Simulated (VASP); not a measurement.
## AgAsSe₂: 7 runs along one coordinate

System: AgAsSe₂ (4 atoms in the cell).
Method: Kohn-Sham DFT of a periodic cell, PBE, VASP PAW PBE potentials, recommended, no spin polarisation (VASP 6.6.1).

The 7 runs differ only in the geometry, by an even scaling of the cell at fixed fractional positions. The structure derives from an entry of the Crystallography Open Database.

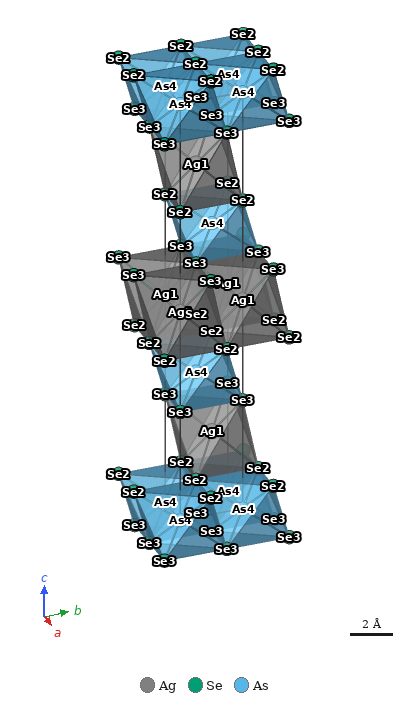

Figure 1. The structure of run 4 (polyhedral view of the cell 3 times as large as that of the calculation, set on its symmetry axes, seen slightly off an axis; polyhedra are completed across the faces of the cell; atoms are numbered from 1 in the order of the input).

## INCAR of run 4
```
ALGO     = Normal         # electronic algorithm
EDIFF    = 1E-7           # SCF threshold, eV
ENCUT    = 520            # plane-wave cutoff, eV
GGA      = PE             # functional
ISIF     = 2              # what is computed and relaxed
ISMEAR   = -1             # smearing method
LASPH    = True           # aspherical terms in the spheres
LCHARG   = False          # write CHGCAR
LREAL    = False          # projectors in reciprocal space
LWAVE    = False          # write WAVECAR
NBANDS   = 22             # bands
NELM     = 60             # most SCF steps
PREC     = Accurate       # precision mode
SIGMA    = 0.05           # smearing width, eV
```

## KPOINTS of run 4
```
k-points
0
Gamma
  8 8 8
```

## POSCAR of run 4
```
AgAsSe2
1.0
    1.9575000000      1.1301631519      6.7920000000
   -1.9575000000      1.1301631519      6.7920000000
    0.0000000000     -2.2603263039      6.7920000000
Ag Se As
1 2 1
Direct
    0.5000000000      0.5000000000      0.5000000000
    0.7400000000      0.7400000000      0.7400000000
    0.2600000000      0.2600000000      0.2600000000
    0.0000000000      0.0000000000      0.0000000000
```

Command:
```bash
cat potpaw_PBE.64/Ag/POTCAR potpaw_PBE.64/Se/POTCAR potpaw_PBE.64/As/POTCAR > POTCAR
mpirun -np 1 vasp_std > vasp.out
```

Run 5 has the same physical settings and fractional positions; its lattice vectors (Å) are:
```
   1.970464    1.137648    6.836981
  -1.970464    1.137648    6.836981
   0.000000   -2.275296    6.836981
```

## Results, with one run withheld

```tsv
run	volume per atom (Å³)	free energy per atom, from the lowest run given (meV)	pressure (GPa)
1	21.187	12.67	3.80
2	21.637	4.26	2.17
3	22.088	0.19	0.72
4	22.539	0.00	−0.59
5	22.990	?	?
6	23.440	9.67	−2.80
7	23.891	18.84	−3.73
```

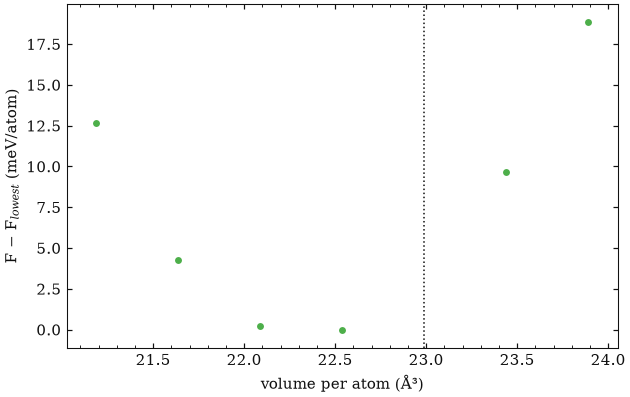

Figure 2. Free energy per atom of the runs given; the dotted line marks run 5.

What should run 5 give?

A cubic polynomial in V^(−2/3) (the Birch–Murnaghan form), fitted to the 6 runs given, misses them by under 0.01 meV per atom. With x = V^(−2/3) − 0.12573 Å⁻², it reads F = −0.28653 − 457.65 x + 6.3253e+05 x² + 1.4235e+06 x³ (meV per atom). At run 5 it gives 3.29 meV per atom, and the run itself gives 3.28. The slope of the fit gives a pressure −dF/dV of −1.74 GPa there, and the run prints −1.75 GPa. The fit has its minimum at 22.334 Å³ per atom, where V d²F/dV² gives 64.3 GPa. Cell shape and fractional positions are held, so this is the stiffness under even scaling; the relaxed bulk modulus wasn't computed.

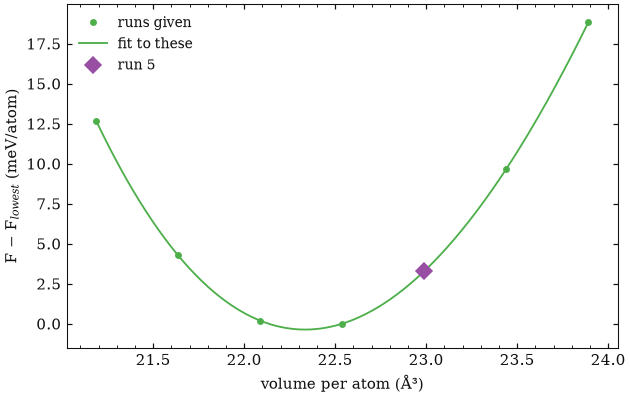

Figure 3. The fit and the withheld run.

## OSZICAR and lines of OUTCAR (run 5)
```
N       E                     dE             d eps       ncg     rms          rms(c)
DAV:   1     0.133273683173E+03    0.13327E+03   -0.12516E+04  2860   0.113E+03
DAV:   2    -0.750368930435E+01   -0.14078E+03   -0.13411E+03  3406   0.213E+02
DAV:   3    -0.148469537243E+02   -0.73433E+01   -0.72629E+01  3476   0.469E+01
DAV:   4    -0.149122439932E+02   -0.65290E-01   -0.65266E-01  3096   0.489E+00
DAV:   5    -0.149127281802E+02   -0.48419E-03   -0.48416E-03  3512   0.419E-01    0.556E+00
DAV:   6    -0.145958817741E+02    0.31685E+00   -0.71975E-01  3076   0.980E+00    0.407E+00
DAV:   7    -0.146093737247E+02   -0.13492E-01   -0.22064E-01  3412   0.245E+00    0.198E+00
DAV:   8    -0.146099029702E+02   -0.52925E-03   -0.13186E-02  3324   0.670E-01    0.387E-01
DAV:   9    -0.146097022188E+02    0.20075E-03   -0.20698E-03  3180   0.284E-01    0.786E-02
DAV:  10    -0.146097635019E+02   -0.61283E-04   -0.41826E-04  3324   0.128E-01    0.452E-02
DAV:  11    -0.146097957724E+02   -0.32271E-04   -0.61195E-05  3082   0.503E-02    0.111E-02
DAV:  12    -0.146097980297E+02   -0.22573E-05   -0.77660E-06  3442   0.187E-02    0.252E-03
DAV:  13    -0.146097982146E+02   -0.18499E-06   -0.90568E-07  3322   0.531E-03    0.103E-03
DAV:  14    -0.146097982212E+02   -0.65540E-08   -0.12085E-07  2194   0.206E-03
   1 F= -.14609798E+02 E0= -.14608639E+02  d E =-.231903E-02
[... from OUTCAR:]
  free energy    TOTEN  =       -14.60979822 eV
  energy without entropy =      -14.60747920  energy(sigma->0) =      -14.60863871
 E-fermi :   4.4771     XC(G=0):  -9.9119     alpha+bet : -9.5646
  free  energy   TOTEN  =       -14.6097982212 eV
  energy  without entropy=      -14.6074791954  energy(sigma->0) =      -14.60863871
```

Wall times with 4 atoms in the input: PBE equation of state (6 runs), 4 to 6.2 min each; PBE single point, 4.5 min. They ran on one MPI rank of Intel Xeon 6975P-C (Granite Rapids). This isn't a like-for-like benchmark. The hosts were shared with other jobs.
